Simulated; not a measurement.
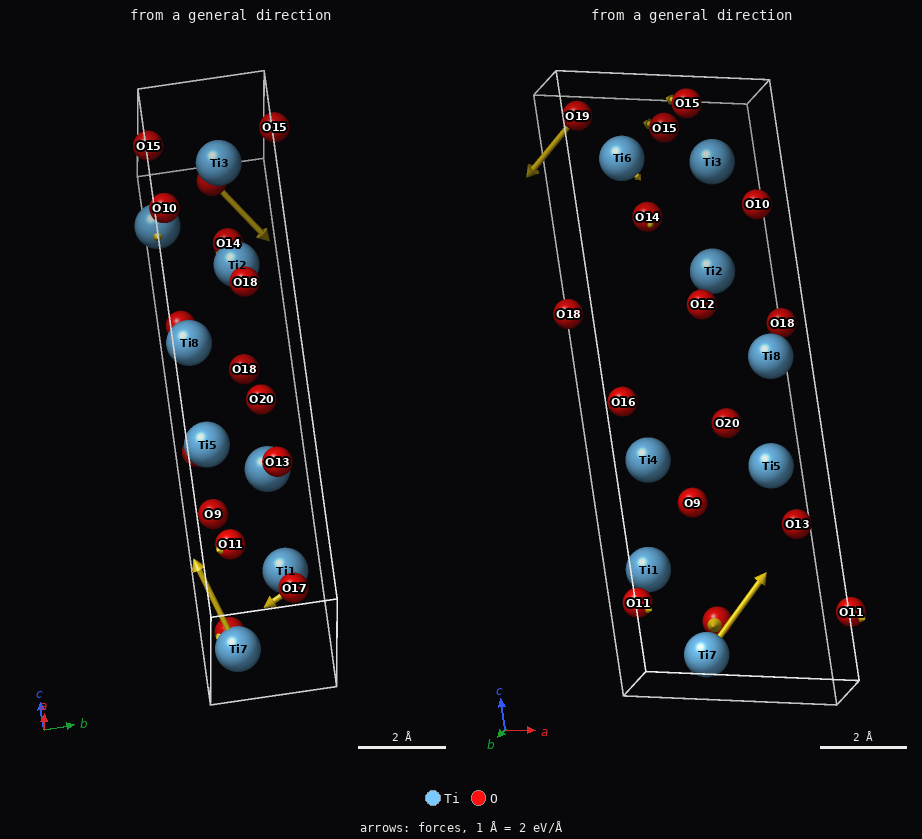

An orthographic spheres-only view of the structure, from two general directions. The parallelepiped is the simulation cell. The arrows are the computed forces on the atoms.

System: Ti₂O₃. Calculation details: unnamed code, DFT PBEsol, scalar-relativistic, plane waves, PAW; an energy cutoff of 420 eV, 7×11×3 k-mesh, Gaussian smearing of 0.03 eV, no spin polarisation.

**Are the atoms in equilibrium?**

No. The atoms still feel forces of up to about 3.8 eV/Å, far above a usual threshold of 0.01 to 0.03 eV/Å.

Source of the structure: a structure listed in the Materials Project. The cell was then strained or its atoms displaced on purpose. It went into a calculation with the program.

The PBEsol single point behind this (20 atoms in its input) needed 47 s on 2 threads of AMD EPYC 9R45 (Zen 5), with a peak memory of 1.9 GiB. The host was shared with other jobs. The program was a development build.
